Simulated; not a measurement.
System: H interstitial in ZnO.

Structure:
```yaml
crystal:
  lattice:
    - [3.27940, 0.00000, 0.00000]
    - [-1.63970, 2.84000, 0.00000]
    - [0.00000, 0.00000, 5.29320]
  atoms:
    - { symbol: Zn, position: [0.66667, 0.33333, 0.50060] }
    - { symbol: Zn, position: [0.33333, 0.66667, 0.00060] }
    - { symbol: O, position: [0.66667, 0.33333, 0.87970] }
    - { symbol: O, position: [0.33333, 0.66667, 0.37970] }
```

How it was computed, with an electronic-structure code: plane-wave DFT with PAW datasets, no spin-orbit coupling: charge states of a defect in a supercell, each relaxed, energies with the Fermi level at the host's valence band top, point-charge and alignment terms added, levels over that top; states with a carrier in a band of the host get no energy and no level, and a charge is named only where none of them lies lower; host gap over the whole zone. Level: PBE.

host atoms in supercell 36; wave cutoff 420 eV; k mesh 2×2×2; k shift (0.5, 0.5, 0.5) (mesh steps); xc grid 2; gaussian smearing 0.02 eV; start displacement 0.05 Å; electrons started on no chosen atoms; host gap 0.744 eV.

Describe the result: the formation energy of each charge state against the Fermi level.

Charge +1 is the lowest at every Fermi level in the gap, so no transition level lies inside it. The lowest state is +1 at the valence band top, +1 at mid-gap and +1 at the conduction band bottom, 0.74 eV higher. With the Fermi level at mid-gap the formation energy is −0.1 eV against the elements' standard states.

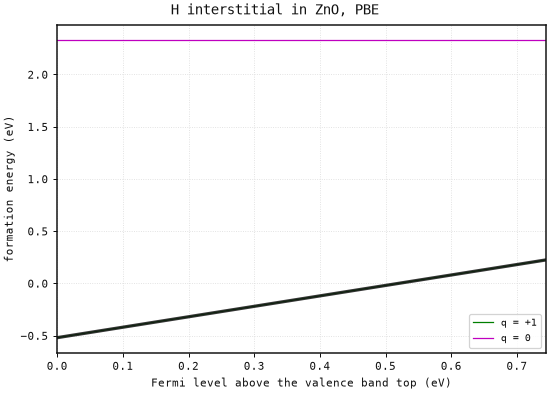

The thick line follows the lowest charge state; the axis spans the host's computed gap.

Note: potential alignment in doubt; random start near the defect, other minima possible; small supercell.

Wall-clock times: PBE single point (36 atoms), 9.2 s; PBE relaxation (2 runs, 37 atoms), 2.9 to 3.9 min each. They ran on 8 threads of Arm Neoverse V1. Launch command: `dft run input.yaml --threads 8 --pin off --max-ram 16384MiB --backend cpu --events-out ev --progress --plain --runs-dir out`. The times give a sense of scale, and aren't a controlled comparison. The machines were shared, so the times are rough. The program was a development build.
